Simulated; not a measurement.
The calculation's input:

```
crystal:
  lattice:
    - [3.45826625, 0.0, 0.0]
    - [0.0, 3.45826625, 0.0]
    - [0.0, 0.0, 3.45826625]
  atoms:
    - { symbol: Ge, position: [0.0, 0.0, 0.0] }
    - { symbol: Ni, position: [0.5, 0.5, 0.0], spin: 1.0 }
    - { symbol: Ni, position: [0.0, 0.5, 0.5], spin: 1.0 }
    - { symbol: Ni, position: [0.5, 0.0, 0.5], spin: 1.0 }
hamiltonian:
  xc: pbe
  pseudopotentials: { kind: paw }
magnetization:
  spin_polarized: true
kpoints:
  mp_grid: { grid: [8, 8, 8] }
scf:
  occupations: { method: fermi_dirac, width: 0.05 }
output:
  forces: true
  stress: true
  eigenvalues: true
  write_density: true
  write_potential: true
  elf: true
  volumetric_format: npy
```

Run with:

```sh
dft run input.yaml --threads 2 --pin off --max-ram 5120MiB --backend cpu --events-out ev --progress --plain --runs-dir out
```

Below, planes, directions and counts refer to the conventional cell (a = 3.46 Å, b = 3.46 Å, c = 3.46 Å, α = 90.00°, β = 90.00°, γ = 90.00°).

Space group Pm-3m; a cell that goes back to a database of computed crystals (as listed there, or changed since), not necessarily the ambient phase; computed pressure about 25 GPa in this cell; the program warned that a starting moment wasn't kept; spin-polarised, but the moments vanished.

Computed with an electronic-structure code, Kohn-Sham DFT of a periodic cell, PBE, built-in PAW.

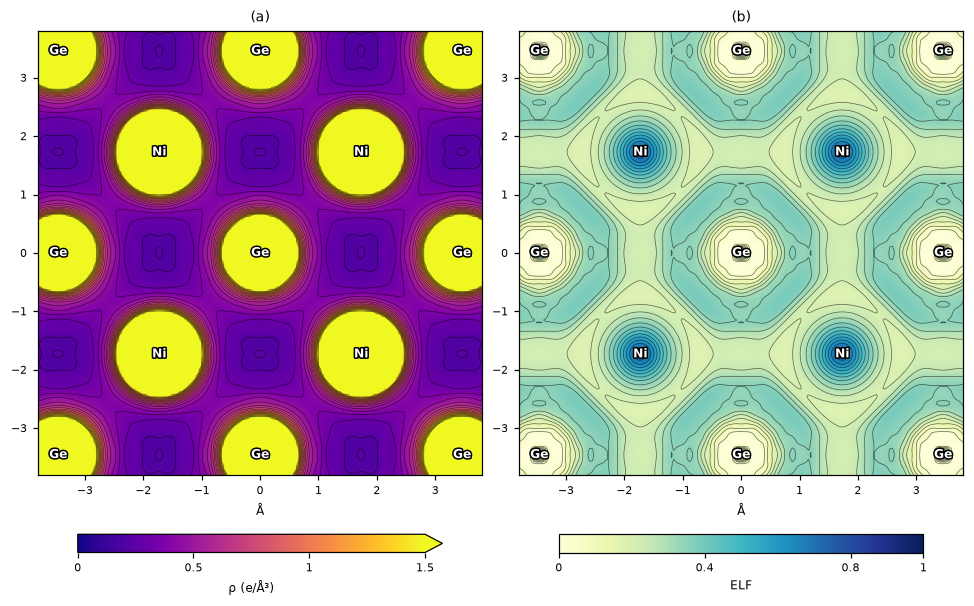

Ni3Ge. (a) valence pseudo-density; (b) electron localisation function on the (010) plane of the conventional cell.

Core electrons are frozen (PAW), and the valence fields are smoothed inside the atomic spheres.

Describe what can be read from this map.

- The plane passes through Ge and Ni nuclei.
- Ni–Ge (2.45 Å): ρ at the midpoint is about 0.39 e/Å³; the ELF is about 0.35 at the midpoint.
- Between the atoms the lowest density in this plane is 0.19 e/Å³.
- The features right at Ni lie inside the PAW spheres, where the map follows smoothed inner orbitals and isn't to be read closely.

The PBE single point behind this (4 atoms in its input) needed 12 s on 2 threads of Arm Neoverse N1, with a peak memory of 0.43 GiB. The host was shared, and the program was a development build.
